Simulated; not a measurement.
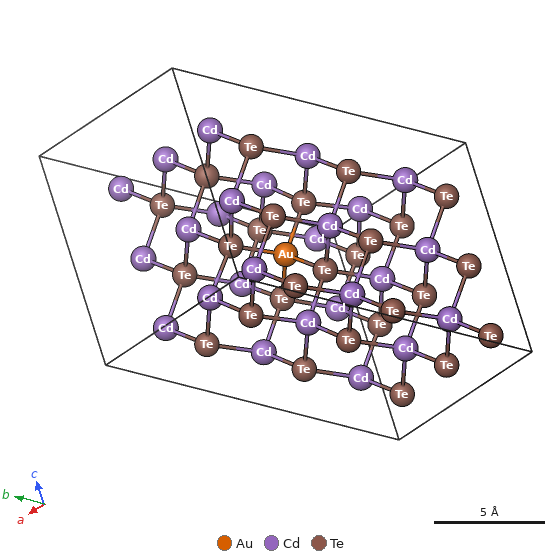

Crystal structure, ball-and-stick style, seen from a general direction. Atoms at the boundary of the supercell (the box) are drawn once for each face, edge or corner they touch. The host is CdTe, in a cell of 54 sites, and the cell carries a charge of -1.

**How does this supercell depart from the perfect host?**

Gold on a cadmium site (a substitutional impurity). It is bonded to four Te in a tetrahedral arrangement at about 2.8 Å.

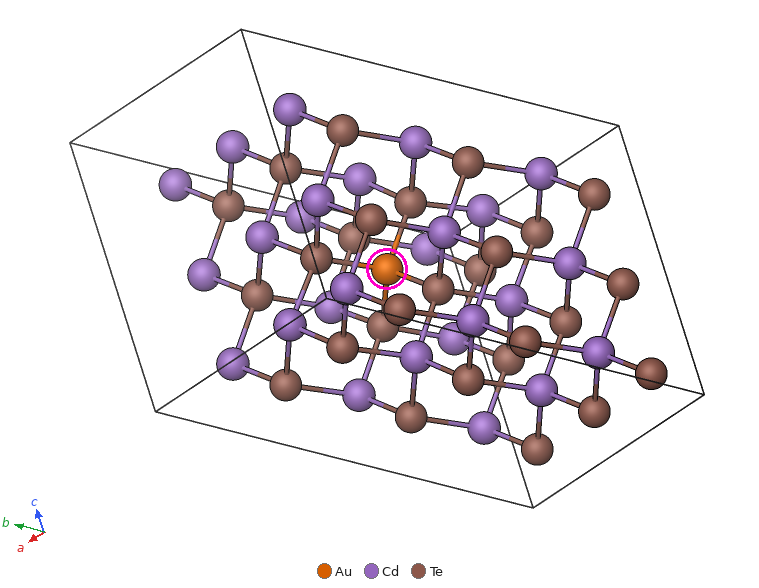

The same cell with a ring at the defect's site.

The atoms were relaxed in the host's cell with the program, DFT PBE, scalar-relativistic, plane waves, PAW.

The PBE relaxation behind this (54 atoms in its input) needed 4.7 min of wall time on 8 threads of Intel Xeon 6975P-C (Granite Rapids), with a peak memory of 16 GiB. The machine was shared, so the time is rough. The program was a development build.
